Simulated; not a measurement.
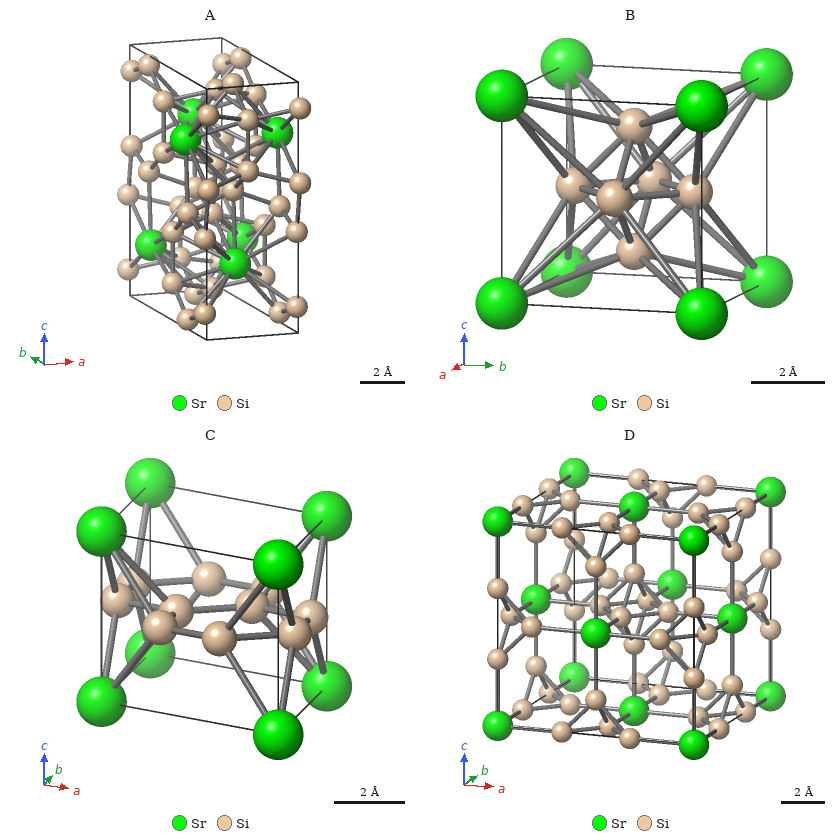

Four structures of SrSi6, each relaxed to rest (conventional cells in solid outline, small ones repeated, each panel with its own scale). Method: DFT PBE, scalar-relativistic, plane waves, PAW, without spin polarisation.

What are the structures shown?

Answer. A: 28 atoms a cell on a base-centred orthorhombic lattice, Cmcm; B: 7 atoms a cell on a primitive cubic lattice, Pm-3m; C: 7 atoms a cell on a primitive hexagonal lattice, P6/mmm; D: 28 atoms a cell on a face-centred cubic lattice, Fm-3m.

Rank them by energy, lowest first.

Answer. A, then C (+336 meV/atom), D (+396 meV/atom) and B (+698 meV/atom), energies at zero smearing.

Collect the results in a table.

Answer.
| panel | structure | E − E(lowest) (meV/atom) | volume (Å³/atom) | gap (eV) |
| --- | --- | --- | --- | --- |
| A | Cmcm | 0 | 19.4 | metal |
| C | P6/mmm | 336 | 28.9 | metal |
| D | Fm-3m | 396 | 36.0 | 1.46 |
| B | Pm-3m | 698 | 28.1 | metal |

Some of these may be structure types tried for this composition rather than known phases, and the most stable form need not be among them. Gaps are taken on the k-mesh, the band path or extra points of each run.

Time and hardware: 4 timed runs behind this (PBE cell relaxation; inputs of 7 to 14 atoms) needed 26 s to 6.2 min of wall time each, on one thread of Arm Neoverse V1. Launch command of the longest: `dft run input.yaml --threads 1 --pin off --max-ram 2560MiB --backend cpu --events-out ev --progress --plain --runs-dir out`. The hosts were shared with other jobs. The program was a development build.
